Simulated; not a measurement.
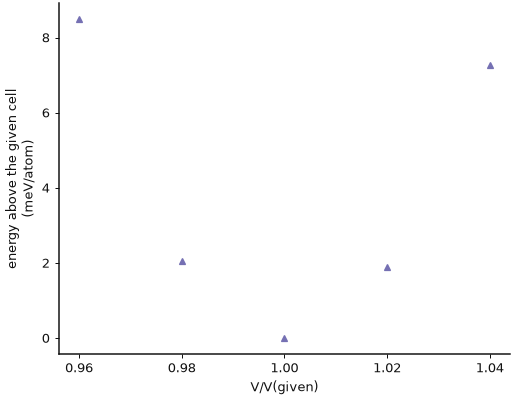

The figure shows the energy above the given cell against V/V(given) for InAs, space group F-43m (No. 216).

Cell as given: a = 4.306 Å, b = 4.306 Å, c = 4.306 Å, α = 60.00°, β = 60.00°, γ = 60.00°; 2 atoms.

Calculation: plane-wave density functional theory, PAW datasets, Gaussian smearing 0.05 eV: equation of state, the given zero-pressure cell scaled in volume with shape and atoms relaxed (as far as symmetry leaves them free). Level: PBEsol, no spin polarisation. The state reached is without moments.

```tsv
setting	value
exact exchange fraction	0
fraction rule	fixed
exchange screening	0 1/Å
wave cutoff	420 eV
k mesh	6×6×6
```

V(given) is 28.23 Å³/atom.

Tabulate the plotted points.

```
V/V(given)  energy above the given cell (meV/atom)
      0.96                                    8.49
      0.98                                    2.04
      1.00                                    0.00
      1.02                                    1.88
      1.04                                    7.27
```

Caveats: no spin-orbit coupling, which matters for these elements.

Timing: 5 of the runs behind this (PBEsol single point; inputs of 2 atoms) needed 0.66 to 0.69 s of wall time each (median 0.68 s), on 4 threads of Arm Neoverse V1. Launch command: `dft run input.yaml --threads 4 --pin off --max-ram 8192MiB --backend cpu --events-out ev --progress --plain --runs-dir out`. The hosts were shared, and the program was a development build.
